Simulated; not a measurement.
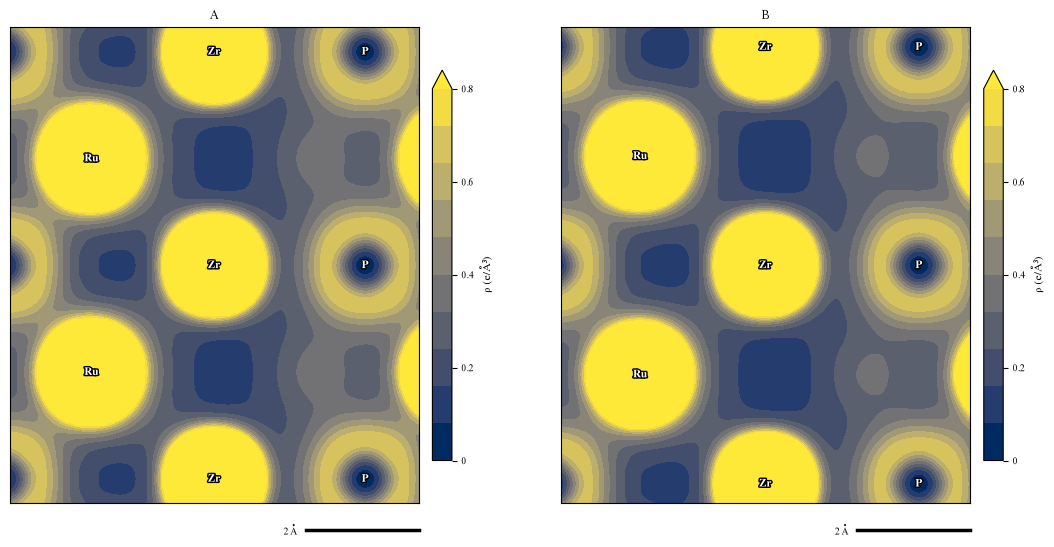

ZrPRu. The valence electron density of two cells that differ in size, on the (100) plane of each (indices in the axes of the calculation cell), at one length scale and on one colour scale: B has 16.1 Å³ an atom and A 15.2.

Space group P-62m; a cell that goes back to a database of computed crystals (as listed there, or changed since), not necessarily the ambient phase; computed without spin polarisation.

Method: DFT r2SCAN, scalar-relativistic, plane waves, PAW.

The larger cell:

```
Zr P Ru
1.0
     6.56926    0.00000    0.00000
    -3.28463    5.68914    0.00000
     0.00000    0.00000    3.88635
Zr P Ru
3 3 3
Direct
  0.41541 0.41541 0.00000
  0.58459 0.00000 0.00000
  0.00000 0.58459 0.00000
  0.66667 0.33333 0.50000
  0.33333 0.66667 0.50000
  0.00000 0.00000 0.00000
  0.75582 0.75582 0.50000
  0.24418 0.00000 0.50000
  0.00000 0.24418 0.50000
```

The smaller cell: a = 6.454 Å, b = 6.454 Å, c = 3.801 Å, α = 90.00°, β = 90.00°, γ = 120.00°.

What changes from the larger cell to the smaller?

From the larger cell to the smaller, the shortest Zr–P contact goes from 2.73 to 2.69 Å, and the density at its midpoint from 0.28 to 0.3 e/Å³; the pressure goes from −11 to −0.2 GPa.

Wall-clock times with 9 atoms in the input: r2SCAN relaxation, 3.2 min; r2SCAN fixed-volume relaxation, 3.9 min. They ran on 2 threads of Intel Xeon at 2.5 GHz (Skylake/Cascade Lake). The times give a sense of scale, and aren't a controlled comparison. The hosts were shared, and the program was a development build.
